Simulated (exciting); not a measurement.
# LiCl: 7 runs along one coordinate

System: LiCl (Fm-3m, 2 atoms in the cell).
Method: Kohn-Sham DFT of a periodic cell, PBE, all-electron LAPW+lo, shipped species files, no spin polarisation (exciting sodium).

The 7 runs differ only in the geometry, by an even scaling of the cell at fixed fractional positions. The structure derives from an entry of the Crystallography Open Database.

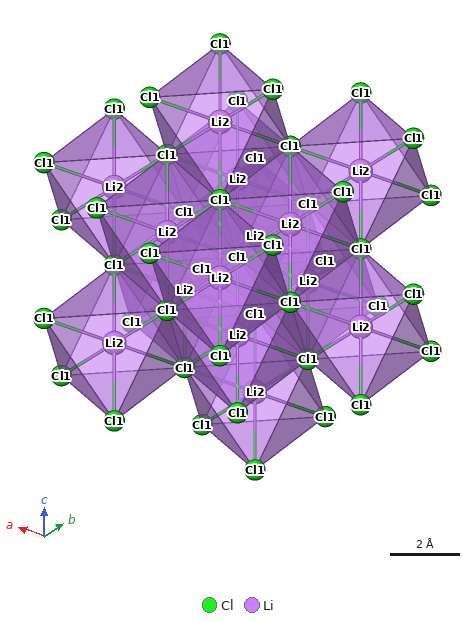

Figure 1. The structure of run 4 (polyhedral view of the cell 4 times as large as that of the calculation, set on its symmetry axes, seen at an oblique angle; polyhedra are completed across the faces of the cell; atoms are numbered from 1 in the order of the input).

## Input of run 4
```
<input>
  <title>LiCl</title>
  <structure speciespath="./" tshift="false">
    <crystal scale="1">
      <basevect>0.000000000000 4.846712872656 4.846712872656</basevect>
      <basevect>4.846712872656 0.000000000000 4.846712872656</basevect>
      <basevect>4.846712872656 4.846712872656 0.000000000000</basevect>
    </crystal>
    <species speciesfile="Cl.xml" rmt="1.9">
      <atom coord="0.500000000000 0.500000000000 0.500000000000"/>
    </species>
    <species speciesfile="Li.xml" rmt="1.7">
      <atom coord="0.000000000000 0.000000000000 0.000000000000"/>
    </species>
  </structure>
  <groundstate do="fromscratch" ngridk="9 9 9" rgkmax="7" gmaxvr="14" lmaxapw="10" lmaxmat="10" lmaxvr="8" xctype="GGA_PBE" stype="Fermi Dirac" swidth="0.00183747" nempty="10" ValenceRelativity="zora" epsengy="1e-05" epspot="1e-05" maxscl="60" tforce="true" outputlevel="normal"/>
</input>
```

Command:
```bash
OMP_NUM_THREADS=1 exciting_smp
```

Lattice vectors (Å) and fractional positions of run 4:
```
   0.000000    2.564770    2.564770
   2.564770    0.000000    2.564770
   2.564770    2.564770    0.000000
Cl  0.500000  0.500000  0.500000
Li  0.000000  0.000000  0.000000
```

Run 2 has the same physical settings and fractional positions; its lattice vectors (Å) are:
```
   0.000000    2.530107    2.530107
   2.530107    0.000000    2.530107
   2.530107    2.530107    0.000000
```

## Results, with one run withheld

```csv
run,volume per atom (Å³),"free energy per atom, from the lowest run given (meV)",gap on the mesh (eV)
1,15.859,9.96,6.71
2,16.196,?,?
3,16.534,1.80,6.46
4,16.871,0.18,6.34
5,17.209,0.00,6.23
6,17.546,1.04,6.12
7,17.883,3.19,6.02
```

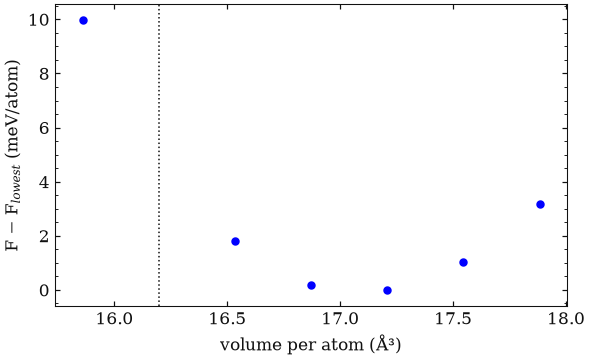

Figure 2. Free energy per atom of the runs given; the dotted line marks run 2.

Fit the runs given and predict run 2.

A cubic polynomial in V^(−2/3) (the Birch–Murnaghan form), fitted to the 6 runs given, misses them by at most 0.01 meV per atom. With x = V^(−2/3) − 0.15148 Å⁻², it reads F = 0.0069019 + 250.49 x + 1.6637e+05 x² + 5.8769e+05 x³ (meV per atom). At run 2 it gives 4.99 meV per atom, and the run itself gives 5.04. The fit has its minimum at 17.089 Å³ per atom, where V d²F/dV² gives 31.2 GPa: the bulk modulus at this level, since symmetry fixes the shape and the positions. The gap on the mesh goes, without turning, from 6.71 eV in run 1 to 6.02 eV in run 7; run 2 has 6.58 eV. These are gaps of this functional on this mesh, which can miss the band edges; they aren't the measured gap.

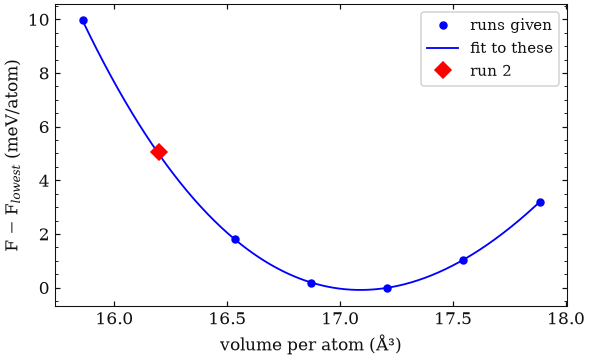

Figure 3. The fit and the withheld run.

## Some lines of the output (run 2)
```
[...]
 Fermi energy                               :         0.15080810
 Estimated fundamental gap                  :         0.24189453
 Absolute change in total energy   (target) :  0.697163E-04  ( 0.100000E-04)
 Total energy                               :      -469.15687086
 Fermi energy                               :         0.15080791
 Estimated fundamental gap                  :         0.24189472
 Absolute change in total energy   (target) :  0.162083E-04  ( 0.100000E-04)
 Total energy                               :      -469.15686996
 Fermi energy                               :         0.15080793
 Estimated fundamental gap                  :         0.24189471
 Absolute change in total energy   (target) :  0.904853E-06  ( 0.100000E-04)
 Total energy                               :      -469.15686988
 Absolute change in total energy   (target) :  0.751343E-07  ( 0.100000E-04)
 Total energy                               :      -469.15686987
```

Wall-clock times with 2 atoms in the input: PBE equation of state (6 runs), 41 to 50 s each; PBE single point, 50 s. They ran on one thread of Arm Neoverse V2. Each time covers all that its run computed. The hosts were shared with other jobs.
